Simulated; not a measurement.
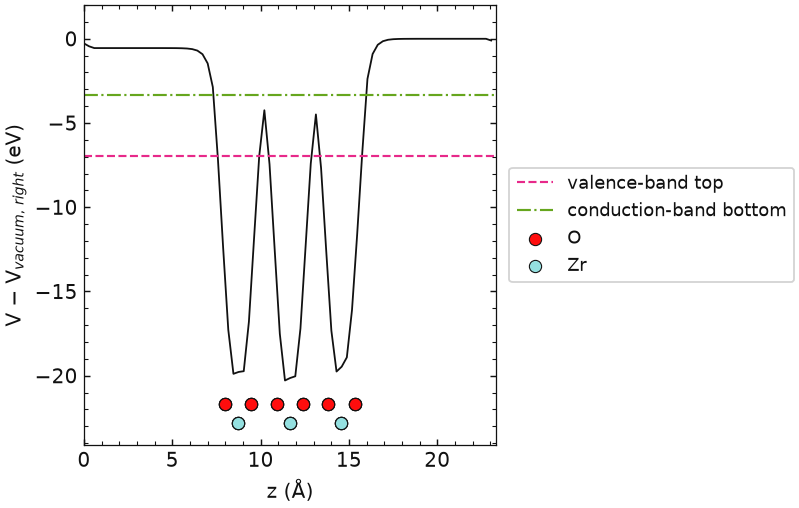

Plane-averaged electrostatic potential energy of an electron across the slab; circles at the bottom mark the heights of the atoms (positions after relaxation).

System: a (111) slab cut from ZrO2 (Fm-3m), ended by O planes, 36 atoms in the cell.

Method: DFT PBE+D3(BJ), scalar-relativistic, plane waves, PAW, no spin polarisation, 3×3×1 k mesh, Gaussian smearing of 0.05 eV.

Q: What are the ionisation potential and the electron affinity of the slab?

A: From the vacuum level at the right face the ionisation potential is 6.95 eV and the electron affinity 3.31 eV; at the left face they are 6.39 and 2.76 eV. The slab's gap, their difference before rounding, is 3.64 eV.

Q: Do the two faces differ, and what does that say about the slab's dipole?

A: The vacuum level is 0.55 eV higher at the right than at the left, so the slab carries a dipole along its normal; the ramp in the vacuum, at or near the edge of the plot, is the dipole correction that keeps each side flat. Some atoms were held fixed in the relaxation, which can itself make the faces differ.

Q: How thick are slab and vacuum?

A: The outermost atoms are 7.4 Å apart, which leaves 16.0 Å of vacuum in a cell 23.3 Å high.

Cost: a run of the PBE+D3(BJ) relaxation behind this (36 atoms in its input) took 24 s of wall time on 8 threads of Intel Xeon Platinum 8559C (Emerald Rapids), with a peak memory of 2.6 GiB. Launch command: `dft run input.yaml --threads 8 --pin off --max-ram 20480MiB --backend cpu --events-out ev --progress --plain --runs-dir out`. The host was shared with other jobs. The program was a development build.
